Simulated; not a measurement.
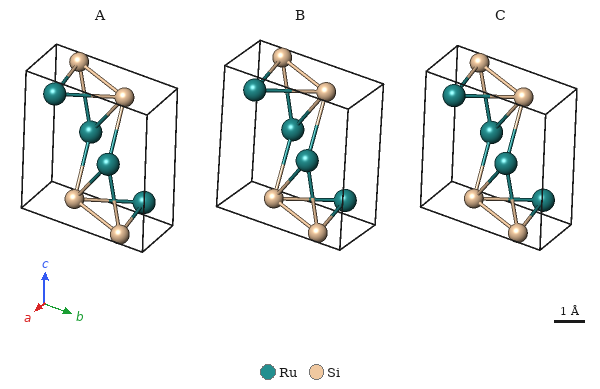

3 geometries from one relaxation of solid SiRu$_{2}$ (a generated structure, set up in I4/mcm) (coarse preliminary run), in shuffled order. Style: ball-and-stick. Shown: the cell of the calculation, slightly off an axis.

Case: Hf → Ru on all its sites, cell and atoms relaxed.

These are results of an electronic-structure code, DFT PBEsol, scalar-relativistic, plane waves, PAW, not measurements. Set-up: plane-wave cutoff 420 eV; k-point mesh 6 × 6 × 6; occupations gaussian; smearing width 0.1 eV; no spin polarisation; cell and atoms relaxed; force threshold 0.05 eV/Å; at most 60 steps.

Question: Put them in the order of the run, from the start to the converged end.

Answer: B, C, A. They are steps 0, 1, 5, at +0.459 eV per cell of the calculation, +0.173 eV per cell of the calculation relative to the last. The largest moves relative to the cell, 0.011 Å, are those of Ru atoms. Si stays in place. The volume changes by −6.2 %, with a = b = c 4.812 → 4.681 Å (−2.7 %), α 103.8° → 105.5°, β 103.8° → 105.5°, γ 121.6° → 117.8°. Near-neighbour distances that change, for instance: Ru–Ru 2.634 → 2.534 Å, Ru–Si 2.530 → 2.454 Å, Si–Si 2.346 → 2.418 Å, Ru–Ru 2.822 → 2.832 Å. Among the angles between lasting bonds that change: Si–Ru–Si 55.3° → 59.0°, Si–Ru–Si 112.2° → 109.5°. The space group stays I4/mcm (No. 140). After 4 accepted moves (5 points after the start) the energy has fallen by 0.459 eV per cell of the calculation. Largest force component: 0.21 eV/Å at the start, 0.0052 eV/Å at the end. Pressure: −16.00 GPa at the start and 0.09 GPa at the end. The SCF was repeated once at an unchanged geometry on a basis and grid sized afresh for the cell, which shifted the energy by 1.5 meV per cell of the calculation at most.

Run time: the PBEsol cell relaxation behind this (6 atoms in its input) took 36 s (wall time) on one thread of Arm Neoverse V2, with a peak memory of 0.4 GiB. Launch command: `dft run input.yaml --threads 1 --pin off --max-ram 2560MiB --backend cpu --events-out ev --progress --plain --runs-dir out`. The host was shared, and the program was a development build.
